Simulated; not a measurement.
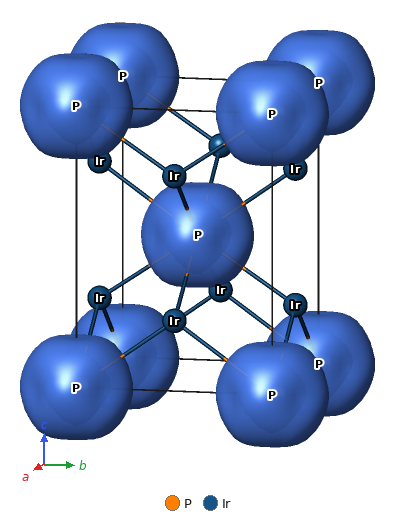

PIr2. Isosurface of the ELF at 0.55 (blue), seen slightly off an axis. Core shells and regions of very low density are left out. Sticks mark near contacts.

Space group Imm2; started from the PIr2 prototype; changed on purpose from its base cell (atom 2 (Ir) moved 0.08 A along x); not relaxed (largest force 1.3 eV/Å); computed without spin polarisation.

All numbers below come from an electronic-structure code, DFT r2SCAN, scalar-relativistic, plane waves, PAW.

Core electrons are frozen (PAW), and the valence fields are smoothed inside the atomic spheres.

> Identify the bonds, lone pairs and shells in this picture.

The surface consists of two regions wrapped around P (the valence shell of each), counted in one cell of 6 atoms. Any copies at cell faces, edges or corners count once. Along the contacts the grid gives the following. P–Ir (2.36 Å): the ELF peaks at about 0.75 in the valence shell of P, 0.8 Å from its nucleus, and is about 0.45 at the midpoint. P–Ir (2.40 Å): the ELF peaks at about 0.75 in the valence shell of P, 0.8 Å from its nucleus, and is about 0.45 at the midpoint.

> Does the calculation give a band gap?

It has no gap at the Fermi level at this level of theory.

Run time: the r2SCAN single point behind this (3 atoms in its input) took 3.1 s of wall time on 4 threads of AMD EPYC 9R45 (Zen 5), with a peak memory of 0.69 GiB. Command: `dft run input.yaml --threads 4 --pin off --max-ram 7168MiB --backend cpu --events-out ev --progress --plain --runs-dir out`. The host was shared, so the time is rough. The program was a development build.
